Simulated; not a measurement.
Consider Si2W.

```xyz
9
Lattice="4.6169 0.0000 0.0000 -2.3084 3.9983 0.0000 0.0000 0.0000 6.6532" Properties=species:S:1:pos:R:3 pbc="T T T"
W     2.3084    0.0000    3.3266
W     1.1542    1.9992    5.5443
W    -1.1542    1.9992    1.1089
Si    1.1331    0.6542    1.1089
Si    3.4837    0.6542    5.5443
Si    0.0000    1.3084    3.3266
Si    1.1753    3.3441    1.1089
Si   -1.1752    3.3441    5.5443
Si    2.3084    2.6899    3.3266
```

Space group P6₂22; a cell that goes back to a database of computed crystals (as listed there, or changed since), not necessarily the ambient phase; computed pressure about −5 GPa in this cell.

Computed with Kohn-Sham DFT of a periodic cell, r2SCAN, built-in PAW.

Question: What can the converged valence pseudo-density and electron localisation function tell about the bonding?

Answer: Si–W (2.65 Å): ρ at the midpoint is about 0.4 e/Å³; the ELF peaks at about 0.75 in the valence shell of Si, 0.9 Å from its nucleus, and is about 0.45 at the midpoint.
Si–Si (2.69 Å): ρ is about 0.29 e/Å³ halfway; the ELF peaks at about 0.50 in the valence shell of Si, 0.9 Å from its nucleus, and is about 0.45 at the midpoint.

Question: Does the calculation make it a metal, or give it a gap?

Answer: It is gapped, with a Kohn–Sham gap of 0.33 eV on the k-point mesh (the band edges may lie off the mesh, which would make the gap smaller).

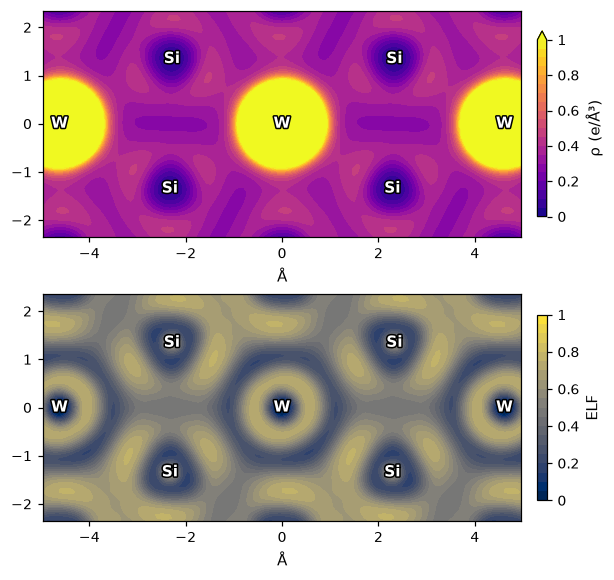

Computed valence pseudo-density and electron localisation function on the (001) plane of the conventional cell, in this order. 

In a PAW calculation such maps are meaningful between the atoms, not at the nuclei.

Run time: the r2SCAN band structure behind this (9 atoms in its input) took 43 s on 4 threads of Arm Neoverse V1, with a peak memory of 0.97 GiB. The command was `dft run input.yaml --threads 4 --pin off --max-ram 11264MiB --backend cpu --events-out ev --progress --plain --runs-dir out`. The host was shared with other jobs. The program was a development build.
